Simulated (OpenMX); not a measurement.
# Be: 7 runs along one coordinate

System: Be (Im-3m, 1 atom in the cell).
Method: Kohn-Sham DFT of a periodic cell, PBE, OpenMX 2013 PBE set, no spin polarisation (OpenMX 3.8.5).

The 7 runs differ only in the geometry, by an even scaling of the cell at fixed fractional positions. The structure derives from a Materials Project entry.

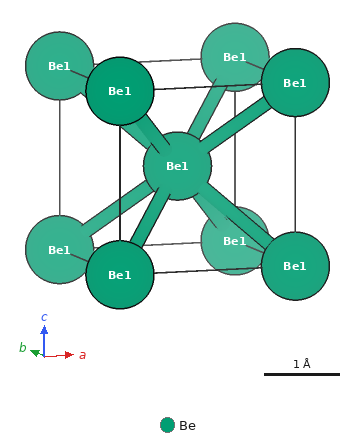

Figure 1. The structure of run 4 (ball-and-stick view of the cell 2 times as large as that of the calculation, set on its symmetry axes, seen slightly off an axis; atoms are numbered from 1 in the order of the input).

### Input of run 4
```
System.CurrrentDirectory             ./
System.Name                          Be
DATA.PATH                            ./DFT_DATA13
level.of.stdout                      1
level.of.fileout                     0
Species.Number                       1
<Definition.of.Atomic.Species
  Be  Be7.0-s2p2             Be_PBE13
Definition.of.Atomic.Species>

Atoms.Number                         1
Atoms.SpeciesAndCoordinates.Unit     FRAC
<Atoms.SpeciesAndCoordinates
    1  Be    0.0000000000    0.0000000000    0.0000000000   1.000  1.000
Atoms.SpeciesAndCoordinates>

Atoms.UnitVectors.Unit               Ang
<Atoms.UnitVectors
    -1.2531209513    1.2531209513    1.2531209513
     1.2531209513   -1.2531209513    1.2531209513
     1.2531209513    1.2531209513   -1.2531209513
Atoms.UnitVectors>

scf.XcType                           GGA-PBE
scf.SpinPolarization                 off
scf.ElectronicTemperature            580.226
scf.energycutoff                     260.0
scf.maxIter                          100
scf.EigenvalueSolver                 band
scf.Kgrid                            15 15 15
scf.Mixing.Type                      rmm-diisk
scf.Init.Mixing.Weight               0.05
scf.Min.Mixing.Weight                0.001
scf.Max.Mixing.Weight                0.3
scf.Mixing.History                   25
scf.Mixing.StartPulay                8
scf.criterion                        1.0e-8
scf.stress.tensor                    on
MD.Type                              nomd
```

Command:
```bash
openmx Be.dat -nt 1 > Be.std
```

Run 5 has the same physical settings and fractional positions; its lattice vectors (Å) are:
```
  -1.261420    1.261420    1.261420
   1.261420   -1.261420    1.261420
   1.261420    1.261420   -1.261420
```

### Results, with one run withheld

| run | volume per atom (Å³) | free energy per atom, from the lowest run given (meV) |
| --- | --- | --- |
| 1 | 7.399 | 8.11 |
| 2 | 7.556 | 2.76 |
| 3 | 7.714 | 0.10 |
| 4 | 7.871 | 0.00 |
| 5 | 8.029 | ? |
| 6 | 8.186 | 6.73 |
| 7 | 8.343 | 13.24 |

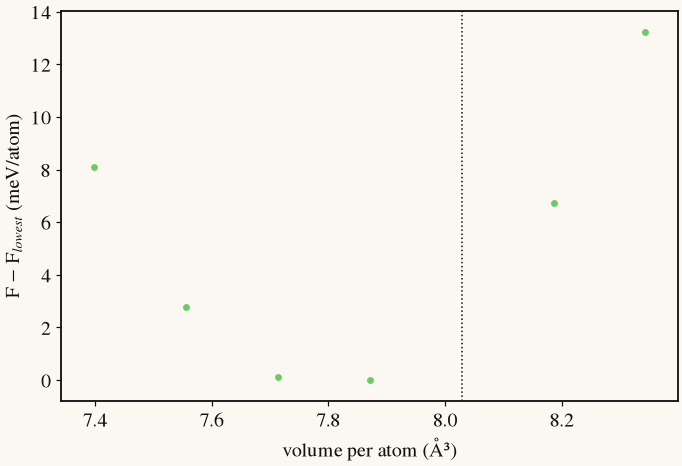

Figure 2. Free energy per atom of the runs given; the dotted line marks run 5.

Estimate the energy of run 5 from the others.

A cubic polynomial in V^(−2/3) (the Birch–Murnaghan form), fitted to the 6 runs given, misses them by under 0.01 meV per atom. With x = V^(−2/3) − 0.25354 Å⁻², it reads F = −0.19906 − 155.12 x + 1.051e+05 x² − 3.2059e+05 x³ (meV per atom). At run 5 it gives 2.27 meV per atom, and the run itself gives 2.27. The fit has its minimum at 7.799 Å³ per atom, where V d²F/dV² gives 123 GPa: the bulk modulus at this level, since symmetry fixes the shape and the positions.

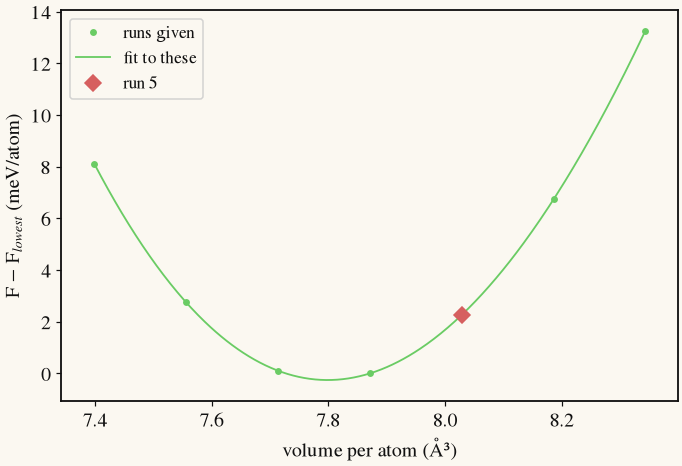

Figure 3. The fit and the withheld run.

### Some lines of the output (run 5)
```
[...]
  Cell_Volume =     54.179581219637 (Bohr^3)
        Total energy (Hartree) at MD = 1
   kloop=0
   kloop=1
   kloop=1687
```

Notes: With a small basis of atomic orbitals these values can differ much from converged plane-wave results.

Cost: 7 timed runs behind this (PBE single point) took 20 to 27 s of wall time each (median 23 s), on one thread of Arm Neoverse V1. The hosts were shared with other jobs.
